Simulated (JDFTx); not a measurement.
**Run report: Ag, geometry relaxation**

System: Ag (I4/mmm, 1 atom in the cell).
Method: Kohn-Sham DFT of a periodic cell, PBE, PseudoDojo-SR-PBE-0.5-standard, no spin polarisation (JDFTx 1.7.0 (patched build)).

The structure derives from an entry of the Crystallography Open Database. It belongs to a series of runs on one base structure; here: relaxed cell strained by 0.01 in Voigt component 1.

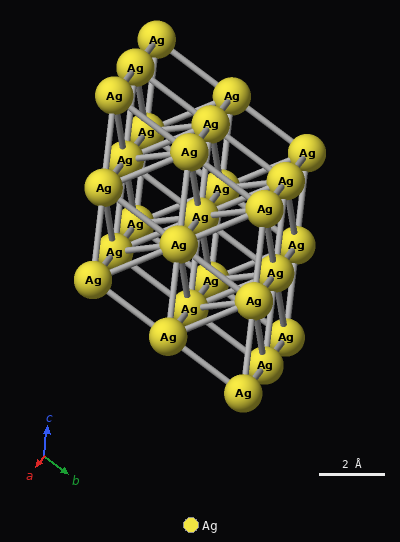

**Figure 1.** The structure as given in the input (ball-and-stick view of the reduced cell, repeated 2 × 2 × 2, seen slightly off an axis). Near neighbours in the crystal (not all of them lie inside the picture): Ag has 12 Ag at 2.93 to 2.94 Å.

### Input file
```
lattice \
    0.0000000000     3.9506049025     3.9506049025 \
    3.9114900025     0.0000000000     3.9114900025 \
    3.9114900025     3.9114900025     0.0000000000
coords-type Lattice
ion Ag     0.0000000000     0.0000000000     0.0000000000 1

ion-species pseudo/Ag.upf
elec-cutoff 41
elec-ex-corr gga-PBE
kpoint-folding 11 11 11
elec-smearing Fermi 0.0018374661
elec-n-bands 15
electronic-SCF nIterations 100 energyDiffThreshold 1e-10
electronic-minimize nIterations 30 energyDiffThreshold 1e-7
forces-output-coords Cartesian
ionic-minimize nIterations 20 energyDiffThreshold 1e-8 knormThreshold 2e-5

dump-name run.$VAR
dump End Ecomponents EigStats BandEigs Kpoints Forces Stress ElecDensity Dtot KEdensity
```

Launched with:
```bash
jdftx -c 1 -i Ag.in -o Ag.out
```

### Log
```
*************** JDFTx 1.7.0 (patched build) ***************

Input parsed successfully to the following command list (including defaults):
[... the input with its defaults ...]

---------- Setting up symmetries ----------

Non-trivial transmission matrix:
[   1   0   0  ]
[   0   1   0  ]
[   0  -1   1  ]
with reduced lattice vectors:
[      0.000000      0.000000      3.950605  ]
[      3.911490     -3.911490      3.911490  ]
[      3.911490      3.911490      0.000000  ]

Found 16 point-group symmetries of the bravais lattice
Found 16 space-group symmetries with basis
Applied RMS atom displacement 0 bohrs to make symmetries exact.

---------- Initializing the Grid ----------
R =
[            0       3.9506       3.9506  ]
[      3.91149            0      3.91149  ]
[      3.91149      3.91149            0  ]
unit cell volume = 120.887
G =
[  -0.795218    0.80317    0.80317  ]
[   0.795218   -0.80317    0.80317  ]
[   0.795218    0.80317   -0.80317  ]
Minimum fftbox size, Smin = [  32  36  36  ]
Chosen fftbox size, S = [  36  36  36  ]

---------- Exchange Correlation functional ----------
Initalized PBE GGA exchange.
Initalized PBE GGA correlation.

---------- Setting up pseudopotentials ----------
Width of ionic core gaussian charges (only for fluid interactions / plotting) set to 0

Reading pseudopotential file 'pseudo/Ag.upf':
  'Ag' pseudopotential, 'PBE' functional
  Generated using ONCVPSP code by D. R. Hamann
  19 valence electrons, 4 orbitals, 6 projectors, 1001 radial grid points, with lMax = 2
    4S    l: 0   occupation:  2.0   eigenvalue: -3.493089
    4P    l: 1   occupation:  6.0   eigenvalue: -2.152308
    4D    l: 2   occupation: 10.0   eigenvalue: -0.273545
    5S    l: 0   occupation:  1.0   eigenvalue: -0.161880
  Core radius for overlap checks: 1.53 bohrs.

Initialized 1 species with 1 total atoms.

Folded 1 k-points by 11x11x11 to 1331 k-points.

---------- Setting up k-points, bands, fillings ----------
Reduced to 126 k-points under symmetry.
Computing the number of bands and number of electrons
Calculating initial fillings.
nElectrons:  19.000000   nBands: 15   nStates: 126

----- Setting up reduced wavefunction bases (one per k-point) -----
average nbasis = 1515.872 , ideal nbasis = 1515.821

---------- Setting up ewald sum ----------
Optimum gaussian width for ewald sums = 2.000708 bohr.
Real space sum over 2197 unit cells with max indices [  6  6  6  ]
Reciprocal space sum over 2197 terms with max indices [  6  6  6  ]

---------- Allocating electronic variables ----------
Initializing wave functions:  linear combination of atomic orbitals
Note: number of bands (15) exceeds available atomic orbitals (10)
Ag pseudo-atom occupations:   s ( 2 1 )  p ( 6 )  d ( 10 )
	FillingsUpdate:  mu: +0.602226745  nElectrons: 19.000000
LCAOMinimize: Iter:   0  F: -147.3893349122347729  |grad|_K:  1.242e-03  alpha:  1.000e+00
	FillingsUpdate:  mu: +0.617036934  nElectrons: 19.000000
LCAOMinimize: Iter:   1  F: -147.3991029816553464  |grad|_K:  7.941e-05  alpha:  5.027e-01  linmin:  2.729e-01  cgtest: -1.061e+00
LCAOMinimize: 	Bad step direction: g.d > 0.
[... 8 lines of inner loops ...]
LCAOMinimize: Encountered beta<0, resetting CG.
	FillingsUpdate:  mu: +0.616122123  nElectrons: 19.000000
LCAOMinimize: Iter:   5  F: -147.3991473673430050  |grad|_K:  3.154e-08  alpha:  4.960e-01  linmin: -1.982e-04  cgtest:  9.229e-04
LCAOMinimize: Converged (|Delta F|<1.000000e-06 for 2 iters).

-------- Electronic minimization -----------
Will mix electronic density at each iteration.
	FillingsUpdate:  mu: +0.616122123  nElectrons: 19.000000
	FillingsUpdate:  mu: +0.609250775  nElectrons: 19.000000
SCF: Cycle:  0   F: -147.409248025166249   dF: -1.010e-02   |Residual|: 2.701e-02   |deigs|: 2.481e-01
	FillingsUpdate:  mu: +0.610575925  nElectrons: 19.000000
SCF: Cycle:  1   F: -147.409708129901503   dF: -4.601e-04   |Residual|: 5.952e-03   |deigs|: 7.674e-03
	FillingsUpdate:  mu: +0.610329087  nElectrons: 19.000000
SCF: Cycle:  2   F: -147.409711867624310   dF: -3.738e-06   |Residual|: 2.555e-03   |deigs|: 9.296e-04
	FillingsUpdate:  mu: +0.610138638  nElectrons: 19.000000
SCF: Cycle:  3   F: -147.409712609752177   dF: -7.421e-07   |Residual|: 4.918e-04   |deigs|: 4.057e-04
	FillingsUpdate:  mu: +0.610123094  nElectrons: 19.000000
SCF: Cycle:  4   F: -147.409712644331194   dF: -3.458e-08   |Residual|: 2.125e-04   |deigs|: 1.539e-04
	FillingsUpdate:  mu: +0.610115316  nElectrons: 19.000000
SCF: Cycle:  5   F: -147.409712672680001   dF: -2.835e-08   |Residual|: 1.891e-05   |deigs|: 1.190e-04
	FillingsUpdate:  mu: +0.610116058  nElectrons: 19.000000
SCF: Cycle:  6   F: -147.409712674376721   dF: -1.697e-09   |Residual|: 2.107e-05   |deigs|: 7.641e-05
	FillingsUpdate:  mu: +0.610116592  nElectrons: 19.000000
SCF: Cycle:  7   F: -147.409712675288830   dF: -9.121e-10   |Residual|: 6.352e-06   |deigs|: 3.045e-04
	FillingsUpdate:  mu: +0.610116583  nElectrons: 19.000000
SCF: Cycle:  8   F: -147.409712675363863   dF: -7.503e-11   |Residual|: 7.833e-06   |deigs|: 8.901e-05
	FillingsUpdate:  mu: +0.610116636  nElectrons: 19.000000
SCF: Cycle:  9   F: -147.409712675409537   dF: -4.567e-11   |Residual|: 4.219e-06   |deigs|: 7.563e-05
SCF: Converged (|Delta E|<1.000000e-10 for 2 iters).

Setting wave functions to eigenvectors of Hamiltonian

# Stress tensor in Cartesian coordinates [Eh/a0^3]:
[  2.13119e-05            0            0  ]
[            0   2.5585e-05            0  ]
[            0            0   2.5585e-05  ]

# Ionic positions in lattice coordinates:
ion Ag   0.000000000000000   0.000000000000000   0.000000000000000 1

# Forces in Cartesian coordinates:
force Ag  -0.000000000000000   0.000000000000000  -0.000000000000000 1

# Energy components:
   Eewald =     -105.4362864918897316
       EH =       36.5702929603828011
     Eloc =     -114.0731875024790298
      Enl =       -1.8833703231116581
      Exc =      -23.1550908555468382
 Exc_core =        7.6093624641504141
       KE =       52.9586939822726066
-------------------------------------
     Etot =     -147.4095857662214257
       TS =        0.0001269091881194
-------------------------------------
        F =     -147.4097126754095370

IonicMinimize: Iter:   0  F: -147.409712675409537  |grad|_K:  0.000e+00
IonicMinimize: Converged (|grad|_K<2.000000e-05).

#--- Lowdin population analysis ---
# oxidation-state Ag +0.121

Dumping 'run.eigStats' ...
	eMin: -2.776197 at state 0 ( [ +0.000000 +0.000000 +0.000000 ] spin 0 )
	HOMO: +0.609118 at state 31 ( [ +0.000000 +0.363636 +0.454545 ] spin 0 )
	mu  : +0.610117
	LUMO: +0.610386 at state 41 ( [ +0.090909 +0.000000 -0.454545 ] spin 0 )
	eMax: +1.526393 at state 28 ( [ +0.000000 +0.272727 -0.363636 ] spin 0 )
	HOMO-LUMO gap: +0.001268
	Optical gap  : +0.118292 at state 109 ( [ +0.363636 +0.000000 +0.454545 ] spin 0 )
Done!
```

### Results in brief

- outcome: converged
- space group (tolerance 0.01 Å): I4/mmm (139)
- electrons treated: 19
- free energy: −4011.2226 eV
- Fermi energy: 16.602 eV
- gap on the k-point mesh: none (metallic)
- pressure: −0.71 GPa
- final volume: 17.91 Å³
- largest force (length of the vector): under 0.001 eV/Å
- hardware: 1 thread of AMD EPYC (Zen 4), 16 GiB of memory available, shared host
- wall time: 63 s
- peak memory: 0.15 GiB
